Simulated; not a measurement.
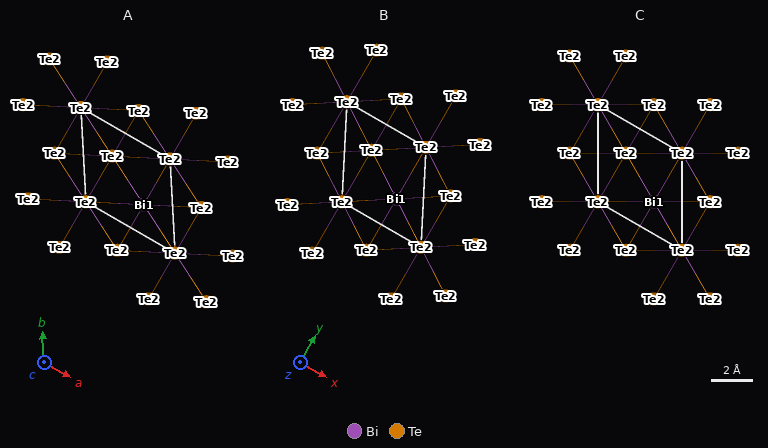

A scan of crystalline BiTe (R-3m): the cell is strained along x and oppositely along y, with the atoms kept at their fractional coordinates. x, y and z are the Cartesian axes of the input. A ball-and-stick model of the conventional cell (3 times the calculation's cell), seen along the c axis. Lengths and directions refer to the drawn axes.

The calculation used an electronic-structure code, DFT PBEsol, scalar-relativistic, plane waves, PAW. Settings: plane-wave cutoff 420 eV; k-point mesh 12 × 12 × 12; occupations gaussian; smearing width 0.15 eV; no spin polarisation. Energies (free energies at the smearing named) are counted from the cell as listed in its source, which wasn't relaxed.

Order these geometries by energy, lowest first.

Lowest first: C (the strain 0.00, 0.0 meV/atom), B (the strain −0.06, 21.2 meV/atom), A (the strain 0.06, 26.7 meV/atom). Over the whole scan: of the computed points the lowest is at the strain 0.00, 0.0 meV/atom. The end points stand at 21.2 meV/atom (−0.06) and 26.7 meV/atom (0.06). The unrelaxed reference is under a pressure of −2.5 GPa. The distortion takes the space group from R-3m to C2/m. At the strain −0.06 the cell of the drawing goes a 4.845 → 4.555 Å, b 4.845 → 4.997 Å, γ 120.0° → 117.1°.

Run times: 10 of the runs behind this (PBEsol single point; inputs of 2 atoms) took 28 to 41 s of wall time each (median 30 s), on one thread of Arm Neoverse V2 or Intel Xeon at 2.5 GHz (Skylake/Cascade Lake). Launch command: `dft run input.yaml --threads 1 --pin off --max-ram 2560MiB --backend cpu --events-out ev --progress --plain --runs-dir out`. The hosts were shared, so the times are rough. The program was a development build.
